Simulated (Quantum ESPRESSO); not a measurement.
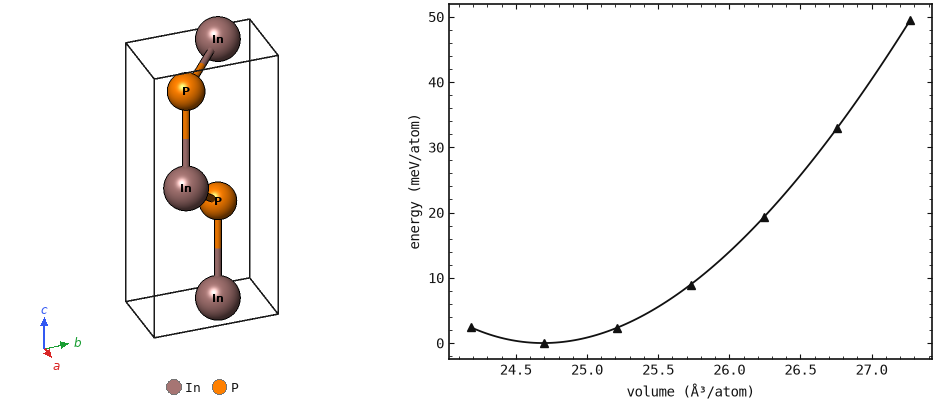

The picture above shows the energy against volume for InP, space group P6_3mc (No. 186). The conventional cell is drawn beside the plot.

Cell as given: a = 4.168 Å, b = 4.168 Å, c = 6.840 Å, α = 90.00°, β = 90.00°, γ = 120.00°; 4 atoms.

Computed with Quantum ESPRESSO 7.5: plane-wave DFT, no spin polarisation; energies at scaled volumes of the given cell, shape and fractions fixed, counted from the fit's minimum, third-order Birch-Murnaghan fit. Level: LDA.

- k mesh: 7×7×4
- occupations: Fermi–Dirac
- smearing width: 0.05 eV
- potentials: GBRV 1.5 LDA
- wave cutoff: 761.9 eV
- density cutoff: 6095 eV

This calculation gives: equilibrium volume 24.69 Å³/atom and bulk modulus 71.4 GPa.

Now P is replaced by As on all its sites, which gives InAs in the same structure. Predict the effect.

The equilibrium volume rises from 24.69 to 27.42 Å³/atom (+11 %) and the bulk modulus falls from 71.4 to 60.2 GPa (−16 %).

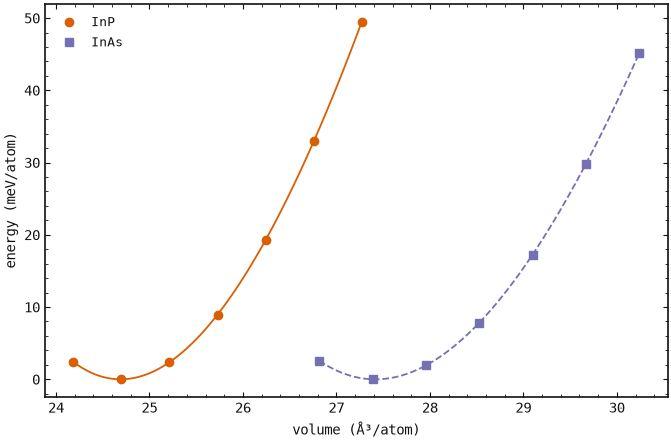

The two results together.

For both, limits of the calculation: the atomic fractions, and in a volume scan the shape, are frozen while scaling, which makes layered, chain and framework solids too stiff.

V0 and the bulk modulus come from third-order Birch–Murnaghan fits.

Cost: of two timed runs behind this (LDA equation of state; inputs of 4 atoms), the shorter needed 2.9 min of wall time and the longer 4.6 min, on 2 MPI ranks of Arm Neoverse V2 or Intel Xeon 6975P-C (Granite Rapids). Launch command: `OMP_NUM_THREADS=1 mpirun -n 2 pw.x -nk 2 -in pw.in > pw.out`. The hosts were shared with other jobs, which can slow a run.
